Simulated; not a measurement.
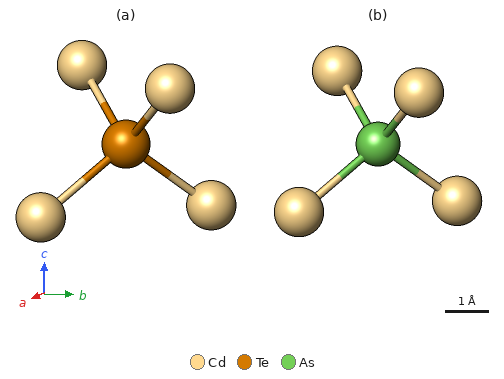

Left: perfect CdTe. Right: the same region with one point defect, after relaxing the atoms in a supercell of 32 sites. A ball-and-stick model of the atoms within 3.3 Å of one point, seen slightly off an axis.

These are results of an electronic-structure code, DFT LDA, scalar-relativistic, plane waves, PAW, not measurements. (plane-wave cutoff 420 eV; k-point mesh 2 × 2 × 2; occupations gaussian; smearing width 0.01 eV; mesh shifted by (0.5, 0.5, 0.5); collinear spin) The cell is small and the k-mesh coarse, so the numbers are rough. The axes drawn are those of the host's conventional cell.

Which defect is it?

Answer. A tellurium atom is replaced by arsenic.

The charge state of the cell is 0.

How does the lattice respond?

Answer. In the host the Te atom has 4 Cd at 2.78 Å; the As atom ends with 4 Cd at 2.57 Å. Of the host's atoms, a cadmium atom moves furthest from its site, by 0.20 Å.

Wall-clock times with 32 atoms in the input, where recorded: LDA single point, 27 s; LDA relaxation, 13 min. They ran on 4 threads of Intel Xeon at 2.7 GHz. The times give a sense of scale, and aren't a controlled comparison. The machines were shared with other jobs. The program was a development build.
